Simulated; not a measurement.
**Geometry relaxation of Ni₂Si₅ (part 2 of 3)**

The same run, continued: Ni₂Si₅ (interface cell, 28 atoms in the cell); DFT r2SCAN, scalar-relativistic, plane waves, PAW, no spin polarisation; cutoff 500 eV, 7×7×2 k-mesh, Gaussian smearing of 0.1 eV. The structure derives from a Materials Project entry. It belongs to a series of runs on one base structure; here: film shifted by (0, 0) in the plane.

### Log, continued
```
relax step  10: F+E_penalty+E_count = -59545.54687537 eV  Δ(F+E_penalty+E_count) = -1.678e-3 eV  max|allowed force component| = 4.923e-2 eV/Å  Δτ_max = 0.0210 Å  P = -1.292 GPa  Ω = 455.224 Å³  energy of the carried Pulay correction = +7.182e-3 eV  fix = [a, b, alpha, beta, gamma]  reactions: a -4.591, b +0.796 GPa; alpha -0.241, beta +0.907, gamma -0.704 GPa/rad  (8 SCF iters, dr2 threshold 4.97e-7 eV, accepted)
SCF 11 converged in 8 iterations: F = -59545.548240 eV  dr2 = 1.15e-7
relax step  11: F+E_penalty+E_count = -59545.54823986 eV  Δ(F+E_penalty+E_count) = -1.364e-3 eV  max|allowed force component| = 8.453e-3 eV/Å  Δτ_max = 0.0096 Å  P = -1.268 GPa  Ω = 454.993 Å³  energy of the carried Pulay correction = +7.252e-3 eV  fix = [a, b, alpha, beta, gamma]  reactions: a -4.617, b +0.809 GPa; alpha -0.259, beta +0.930, gamma -0.716 GPa/rad  (8 SCF iters, dr2 threshold 1.51e-7 eV, accepted)
Initial wavefunctions: pseudopotential atomic-orbital guess (no wavefunctions were taken with the density)
iter 1 solved again at ethr=4.51e-6 eV; its pass at ethr=3.10e-3 eV (dr2=1.01e-2 eV) is discarded
SCF iter   1: F=—  HF=-59545.542394 eV  |F-HF|=—  |Δ(HF+E_count)|=         —  Δρ=9.61e-5  dr2=9.69e-6  dr2_τ=1.66e-5  ethr=4.51e-6  ⟨swp⟩=3.0  Hψ=47507  notcnv=0
eigensolver tolerance schedule: the retry pair's looser diagonalisation over-reported the residual by 1040.80 of it (diagonalisation noise at an unbounded share of the residual, at the tolerance the schedule requests for it); recorded, not acted on — ethr = c·dr2/N_el stays at c = 1.0e-1
preconditioner: auto → LDOS  [metal: Δε(μ)=0.011 eV  Ē_g=7.129 eV  σ=0.100 eV  W_gap=0.06  n_scr=102 (ndim 8)  ℏωp=22.0 eV  f_vac=0.012  D(μ)=7.18/eV (n_scr^D=48)  β→1.0]
SCF iter   2: F=—  HF=-59545.542328 eV  |F-HF|=—  |Δ(HF+E_count)|=   6.58e-5  Δρ=3.69e-4  dr2=5.45e-4  dr2_τ=1.21e-6  ethr=4.33e-9  ⟨swp⟩=3.0  Hψ=18009  notcnv=0
SCF iter   3: F=—  HF=-59545.542287 eV  |F-HF|=—  |Δ(HF+E_count)|=   4.09e-5  Δρ=1.66e-4  dr2=8.49e-5  dr2_τ=4.79e-7  ethr=4.33e-9  ⟨swp⟩=3.0  Hψ=14952  notcnv=0
SCF iter   4: F=—  HF=-59545.542279 eV  |F-HF|=—  |Δ(HF+E_count)|=   8.27e-6  Δρ=9.65e-5  dr2=3.03e-5  dr2_τ=1.50e-7  ethr=4.33e-9  ⟨swp⟩=2.0  Hψ=12652  notcnv=0
SCF iter   5: F=—  HF=-59545.542277 eV  |F-HF|=—  |Δ(HF+E_count)|=   2.07e-6  Δρ=5.94e-5  dr2=1.16e-5  dr2_τ=5.87e-8  ethr=4.33e-9  ⟨swp⟩=2.0  Hψ=8741  notcnv=0
SCF iter   6: F=—  HF=-59545.542276 eV  |F-HF|=—  |Δ(HF+E_count)|=   1.21e-6  Δρ=1.53e-5  dr2=8.96e-7  dr2_τ=7.16e-9  ethr=4.33e-9  ⟨swp⟩=2.3  Hψ=9677  notcnv=0
SCF iter   7: F=—  HF=-59545.542276 eV  |F-HF|=—  |Δ(HF+E_count)|=   6.21e-8  Δρ=3.23e-6  dr2=3.31e-8  dr2_τ=4.03e-10  ethr=4.00e-10  ⟨swp⟩=2.0  Hψ=9753  notcnv=0
SCF iter   8: F=-59545.542276 eV  HF=-59545.542276 eV  |F-HF|=1.53e-9  |Δ(HF+E_count)|=  4.66e-10  Δρ=8.96e-7  dr2=2.40e-9  dr2_τ=4.56e-11  ethr=1.12e-12  ⟨swp⟩=5.8  Hψ=36947  notcnv=0
SCF 12 converged in 8 iterations: F = -59545.542276 eV  dr2 = 2.40e-9
relax step  12: F+E_penalty+E_count = -59545.54227569 eV  Δ(F+E_penalty+E_count) = +5.964e-3 eV  max|allowed force component| = 8.466e-3 eV/Å  Δτ_max = 0.0000 Å  P = -1.279 GPa  Ω = 454.993 Å³  fix = [a, b, alpha, beta, gamma]  reactions: a -4.625, b +0.802 GPa; alpha -0.259, beta +0.930, gamma -0.716 GPa/rad  stress off target by 1.31e-2 GPa on what of the cell is left free  SCF on the basis re-selected at this cell (its energy is not comparable with the rows above)  (8 SCF iters)
```

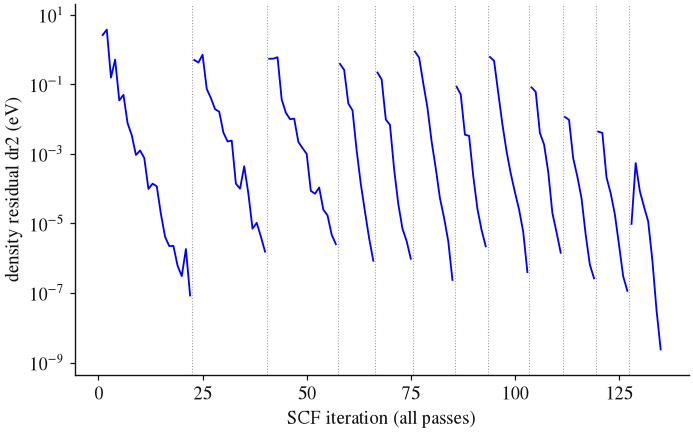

Fig. 1: Convergence of the self-consistent field: density residual dr2 against the SCF iteration. The dotted lines part the SCF passes of the relaxation: geometry steps, rejected trials and re-solves on a re-selected basis. The 12 passes take 8 to 22 iterations each, 135 in all.

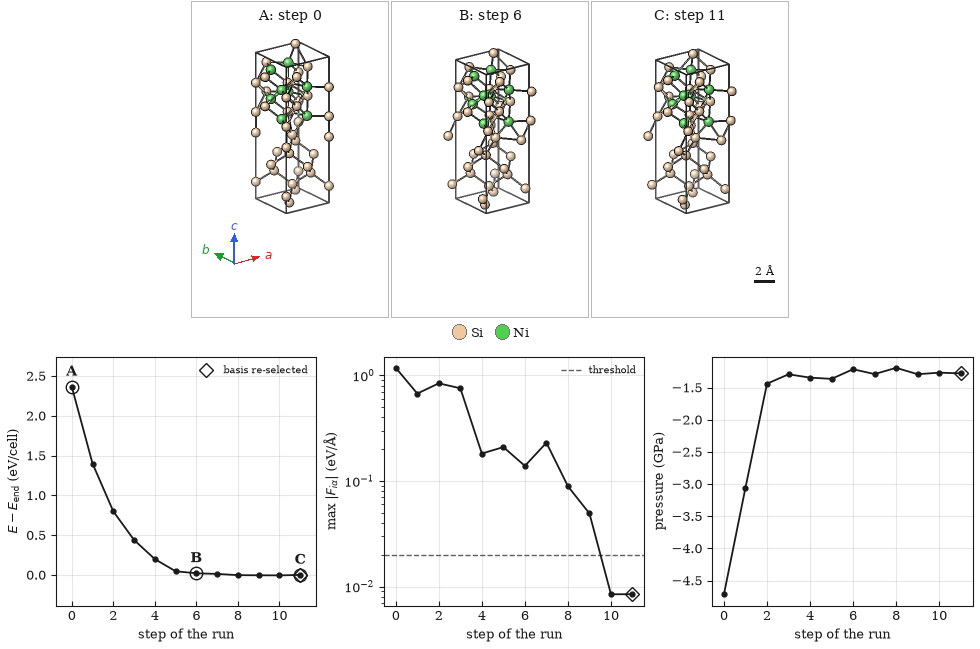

Fig. 2: Frames of the relaxation (ball-and-stick view of the cell of the calculation, with bonded neighbours outside it, seen at an oblique angle) above the curves, on which the letters mark them (the first geometry is step 0 here and step 1 in the log).

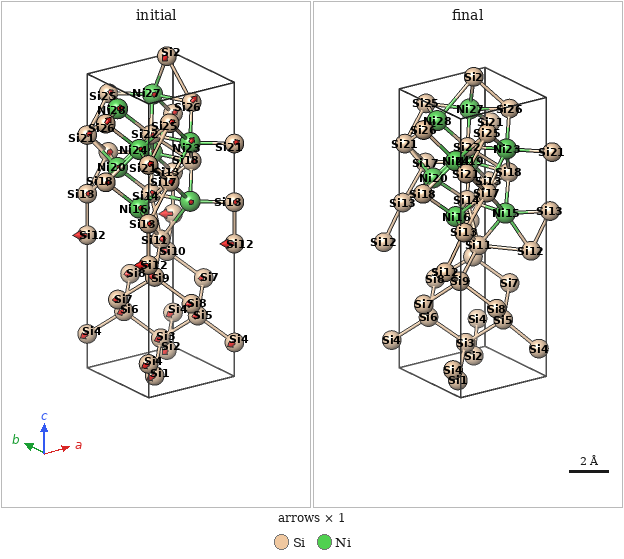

Fig. 3: Before (left) and after (right) the relaxation, at one scale (ball-and-stick view of the cell of the calculation, with bonded neighbours outside it, seen at an oblique angle). The red arrows give the displacements (without the part carried along by the change of the cell), at true length. The largest move relative to the cell is that of Si12, 0.79 Å. Largest moves by element: Si 0.79 Å, Ni 0.43 Å. The drawn cell changes as follows: a = b stay at 5.444 Å, c 16.182 → 15.354 Å (−5.1 %); the volume changes by −5.1 %. Distances before and after: Si11–Si12 3.849 → 2.757 Å, Si1–Si26 3.381 → 2.403 Å, Si12–Ni15 3.229 → 2.378 Å, Si2–Ni28 3.809 → 2.996 Å. New near contacts form: Si12–Ni15 (3.23 → 2.38 Å), Si1–Si26 (3.38 → 2.40 Å). Among the angles that change: Si12–Si13–Ni15 90.0° → 61.8°, Si1–Si25–Ni27 109.1° → 136.4°, Si9–Si12–Si13 125.3° → 104.3°. After 10 geometry steps the energy has fallen by 2.371 eV per cell of the calculation. Largest force component: 1.2 eV/Å at the start, 0.0085 eV/Å at the end. The pressure goes from −4.71 to −1.28 GPa. A last SCF at the same geometry on a re-selected plane-wave basis shifts the energy by +6.0 meV per cell of the calculation. (Atoms are counted from 1 in the order of the input.)

```
basis re-selected at this cell: Δ(F+E_penalty+E_count) = +5.964e-3 eV, ΔP = -0.010 GPa vs the last step (what re-selecting the basis moved, of the pressure what is left beyond the Pulay correction that the steps carried, after the strain that the cell walked since its last selection, with what the two solves' SCF thresholds leave and, on support functions, any second-order correction that the steps lacked; it is no measure of the basis error at this ecutwfc). This SCF's stress stands 1.31e-2 GPa from its target on what of the cell is left free (relax.cell.stress_tol is 1.50e-1 GPa) and its largest allowed force component is 8.47e-3 eV/Å (relax.f_tol is 2.00e-2 eV/Å): within both
SCF converged after 8 iterations
Free energy (F): -59545.542276 eV
Harris-Foulkes:  -59545.542276 eV  (|F-HF|=1.53e-9)
Internal energy: -59545.506386 eV  (E = F + TS)
E sigma→0 (E₀):  -59545.524331 eV
Entropy (-TS):   -0.035890 eV (-1.282 meV/atom)
Fermi energy:    9.401068 eV
--- Per-component energies (eV) ---
  E_band       = -3503.898207
  E_kinetic    = 3101.764090
  E_local      = -90079.109124  (includes V_loc(G=0)·N_el)
  E_nonlocal   = 5615.121730
  E_hartree    = 42125.412773
  E_xc         = -1671.474238
  E_vxc        = -1952.739897  (∫ρ·V_xc dr)
  E_paw        = -23551.257749  (= ΣΔE_a)
  E_vpaw       = -4552.542988  (= ΣTr[D̂ρ^β])
  E_aug_tail   = 0.002003  (compensation charges beyond the density's cutoff)
  E_vtau       = 112.777594  (kinetic-family band-sum trace: ∫τ·v_τ [+ j·A + Jᵃ·Aᵃ] dr)
  E_ewald      = 4917.963337
  E_core_change = -3.929208  (= ΣΔE_core)
  E_smearing   = -0.035890  (= −TS)
  E_closure    = -0.000000  (closes the sum)
  Σ components = -59545.542276   (vs F -59545.542276, Δ=0.00e0)
--- Forces (eV/Å), atoms counted from 1 ---
  atom   1  Si    -0.00076909     0.00090808    -0.00001928
  atom   2  Si     0.00008266     0.00133854    -0.00339170
  atom   3  Si    -0.00222957    -0.00223322     0.00090868
  atom   4  Si     0.00248800    -0.00159238    -0.00002512
  atom   5  Si    -0.00371622     0.00340327    -0.00051547
  atom   6  Si     0.00185209    -0.00363408     0.00035433
  atom   7  Si     0.00846627     0.00213983    -0.00472734
  atom   8  Si    -0.00481939     0.00018661    -0.00144888
  atom   9  Si    -0.00122385     0.00493433    -0.00382144
  atom  10  Si    -0.00001099    -0.00495584    -0.00632933
  atom  11  Si    -0.00306789     0.00328016     0.00352194
  atom  12  Si    -0.00362446    -0.00447233     0.00836239
  atom  13  Si    -0.00695192     0.00321224     0.00550948
  atom  14  Si     0.00238806     0.00402266     0.00091044
  atom  15  Ni     0.00242772    -0.00376495     0.00003873
  atom  16  Ni     0.00634761    -0.00619853    -0.00636719
  atom  17  Si     0.00067264    -0.00141301     0.00327698
  atom  18  Si    -0.00004775     0.00217320     0.00088971
  atom  19  Ni    -0.00029380    -0.00629600    -0.00298491
  atom  20  Ni    -0.00072177     0.00105059    -0.00209567
  atom  21  Si     0.00008684     0.00182123     0.00026914
  atom  22  Si     0.00120741     0.00033533    -0.00219858
  atom  23  Ni    -0.00033610    -0.00070348     0.00116406
  atom  24  Ni    -0.00197693     0.00087809     0.00050390
  atom  25  Si    -0.00034638    -0.00148784     0.00043111
  atom  26  Si     0.00604507     0.00437869     0.00507519
  atom  27  Ni     0.00011929     0.00071699     0.00510023
  atom  28  Ni    -0.00204597     0.00196194    -0.00238416
  max |Σ_I F_I| component: 9.87e-6 eV/Å
--- Stress (GPa, compression-positive) ---
       -4.625416       0.715842      -0.929840
        0.715843       0.801631       0.259196
       -0.929840       0.259196      -0.013122
  P = ⅓ Tr σ = -1.2790 GPa (-12.790 kbar)
--- Band table (eV; the first three rows and the last of 50) ---
  k-point 0: bands = ["-98.1735", "-98.1696", "-98.0979", "-98.0752", "-98.0229", "-97.9395", "-97.6298", "-97.5303", "-57.1449", "-57.1384", "-57.1178", "-57.0975", "-57.0832", "-57.0768", "-57.0671", "-57.0602", "-57.0431", "-57.0193", "-57.0039", "-56.9835", "-56.9734", "-56.9508", "-56.9162", "-56.8894", "-56.8853", "-56.7255", "-56.6834", "-56.5868", "-56.5767", "-56.5008", "-56.4058", "-56.3300", "-3.8174", "-3.0666", "-2.7915", "-1.3880", "-1.0739", "-0.3521", "0.2432", "0.7008", "0.9190", "0.9754", "1.0124", "1.0241", "1.0596", "1.1488", "1.4045", "1.6581", "1.8094", "2.2980", "2.9578", "3.2936", "3.5957", "3.8076", "4.2167", "4.3778", "4.6184", "4.7882", "4.8471", "4.9110", "5.0015", "5.1642", "5.1889", "5.2426", "5.2878", "5.3900", "5.4627", "5.5525", "5.6647", "5.7225", "5.8322", "5.8775", "5.9691", "6.0517", "6.1019", "6.2028", "6.2419", "6.2992", "6.3467", "6.4240", "6.4548", "6.5635", "6.5886", "6.6617", "6.7120", "6.8272", "6.8681", "6.9211", "6.9567", "6.9882", "7.1037", "7.1792", "7.2190", "7.2470", "7.3930", "7.4128", "7.4756", "7.5179", "7.5964", "7.6581", "7.6873", "7.7879", "7.8564", "7.9295", "8.0489", "8.1483", "8.2535", "8.4129", "8.6341", "8.7202", "8.8659", "9.0791", "9.3291", "9.4168", "9.7477", "9.8074", "9.9626", "10.1255", "10.3673", "10.4826", "10.5419", "10.6792", "10.8878", "11.0596", "11.1627", "11.4266", "11.7072", "11.8726", "12.2120", "12.3628", "12.4565", "12.5187", "12.7573", "12.8242", "12.9332", "13.0317", "13.2318", "13.4172", "13.4648", "13.6285"]
  k-point 1: bands = ["-98.1735", "-98.1696", "-98.0979", "-98.0752", "-98.0229", "-97.9395", "-97.6298", "-97.5303", "-57.1449", "-57.1384", "-57.1178", "-57.0975", "-57.0832", "-57.0768", "-57.0671", "-57.0602", "-57.0431", "-57.0193", "-57.0039", "-56.9835", "-56.9734", "-56.9507", "-56.9162", "-56.8894", "-56.8853", "-56.7255", "-56.6834", "-56.5868", "-56.5767", "-56.5008", "-56.4058", "-56.3300", "-3.7990", "-3.2395", "-2.2885", "-2.1439", "-0.3938", "-0.0791", "0.0482", "0.2823", "0.7436", "0.9208", "0.9938", "1.0184", "1.0706", "1.1059", "1.3594", "1.6503", "2.2555", "2.6261", "2.9460", "3.0308", "3.6492", "3.7871", "4.0355", "4.2957", "4.6048", "4.7519", "4.8480", "4.9420", "5.0394", "5.1379", "5.1906", "5.2356", "5.2611", "5.3923", "5.5159", "5.6324", "5.7115", "5.7428", "5.8022", "5.8307", "5.9845", "6.0804", "6.0968", "6.1708", "6.2392", "6.3036", "6.3568", "6.3984", "6.4733", "6.5422", "6.6237", "6.7135", "6.7653", "6.7853", "6.8750", "6.9409", "6.9891", "7.0721", "7.0967", "7.1700", "7.1873", "7.2504", "7.3438", "7.4376", "7.4551", "7.5157", "7.5649", "7.6256", "7.6785", "7.7694", "7.8400", "8.0416", "8.1290", "8.1430", "8.2963", "8.4028", "8.4587", "8.6854", "8.7241", "8.9302", "9.1894", "9.4850", "9.8196", "9.9944", "10.0636", "10.2305", "10.4075", "10.4654", "10.8344", "10.8855", "11.0019", "11.1122", "11.1846", "11.4062", "11.5887", "11.6674", "11.7676", "11.9935", "12.1363", "12.3194", "12.4656", "12.5759", "12.9832", "13.2787", "13.4844", "13.8149", "13.9753", "14.0989"]
  k-point 2: bands = ["-98.1735", "-98.1696", "-98.0979", "-98.0752", "-98.0229", "-97.9395", "-97.6298", "-97.5303", "-57.1448", "-57.1384", "-57.1178", "-57.0975", "-57.0832", "-57.0768", "-57.0671", "-57.0602", "-57.0431", "-57.0193", "-57.0039", "-56.9836", "-56.9734", "-56.9508", "-56.9162", "-56.8894", "-56.8853", "-56.7255", "-56.6834", "-56.5868", "-56.5767", "-56.5008", "-56.4058", "-56.3300", "-3.7179", "-2.9752", "-2.7055", "-1.3172", "-1.0296", "-0.6884", "-0.0816", "0.0481", "0.5891", "0.7821", "1.0329", "1.1259", "1.3477", "1.4416", "1.6842", "1.8171", "2.0326", "2.3741", "2.8625", "3.5671", "3.6696", "3.8216", "4.1131", "4.3453", "4.6119", "4.6965", "4.7721", "4.9130", "4.9889", "5.1004", "5.1759", "5.2316", "5.3571", "5.4314", "5.5429", "5.5691", "5.6683", "5.7384", "5.7750", "5.8799", "5.9590", "6.0479", "6.0953", "6.1574", "6.2154", "6.2686", "6.2773", "6.3306", "6.4390", "6.5201", "6.5692", "6.6525", "6.7256", "6.7777", "6.8351", "6.8544", "6.9224", "7.0299", "7.0846", "7.1273", "7.1912", "7.2336", "7.3057", "7.3830", "7.4694", "7.5394", "7.5735", "7.6427", "7.6813", "7.7089", "7.8873", "7.9183", "8.0407", "8.1350", "8.2835", "8.4113", "8.4744", "8.6634", "8.8236", "8.9317", "9.2270", "9.4581", "9.7575", "9.9909", "10.1145", "10.4433", "10.6616", "10.7246", "10.8390", "11.0050", "11.1468", "11.3819", "11.4742", "11.7645", "11.7843", "11.9017", "12.0475", "12.2059", "12.3642", "12.5041", "12.6848", "12.7907", "13.0333", "13.2311", "13.4224", "13.6110", "13.7282", "14.0311"]
```

Time and hardware: the r2SCAN cell relaxation behind this (28 atoms in its input) took 59 min on 8 threads of Arm Neoverse N1, with a peak memory of 5.9 GiB. Launch command: `dft run input.yaml --threads 8 --pin off --max-ram 20480MiB --backend cpu --events-out ev --progress --plain --runs-dir out`. The host was shared, and the program was a development build.
